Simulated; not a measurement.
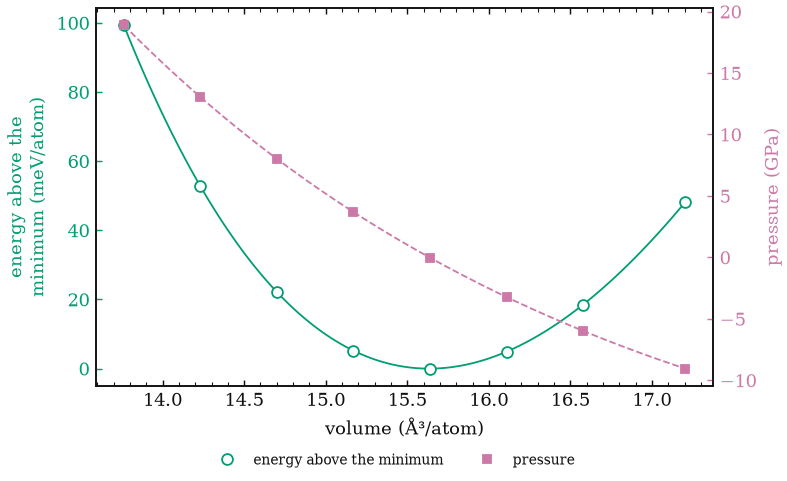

The figure shows the energy above the minimum and pressure against volume for Ti₃Al₅, space group P4/mmm (No. 123).

Cell as given: a = 3.883 Å, b = 3.883 Å, c = 8.297 Å, α = 90.00°, β = 90.00°, γ = 90.00°; 8 atoms.

Method: third-order Birch-Murnaghan fit to density functional energies at scaled volumes of the given relaxed cell, shape and atoms relaxed at each volume (as far as symmetry leaves them free); energies count from the fitted minimum; plane waves with PAW datasets, Γ-centred k mesh. Level: PBEsol, no spin polarisation.

wave cutoff 420 eV; k mesh 10×10×4; occupations Gaussian; smearing width 0.1 eV.

### What equilibrium volume and bulk modulus follow from the curve?

A third-order Birch–Murnaghan fit gives V0 = 15.63 Å³/atom, B0 = 115 GPa and B′ = 4.0.

### How does the pressure vary with volume?

It falls from 18.88 GPa at volume 13.763 Å³/atom to −9.05 GPa at 17.204 Å³/atom, and changes sign near 15.64 Å³/atom.

### Is there a gap?

No, the levels on the k mesh show a metal at every point.

Wall times with 8 atoms in the input, where recorded: PBEsol fixed-volume relaxation (7 runs), 16 to 19 s each on 2 threads of Intel Xeon 6975P-C (Granite Rapids); PBEsol cell relaxation, 32 s on 2 threads of Arm Neoverse V2. Each time covers all that its run computed. The hosts were shared, and the program was a development build.
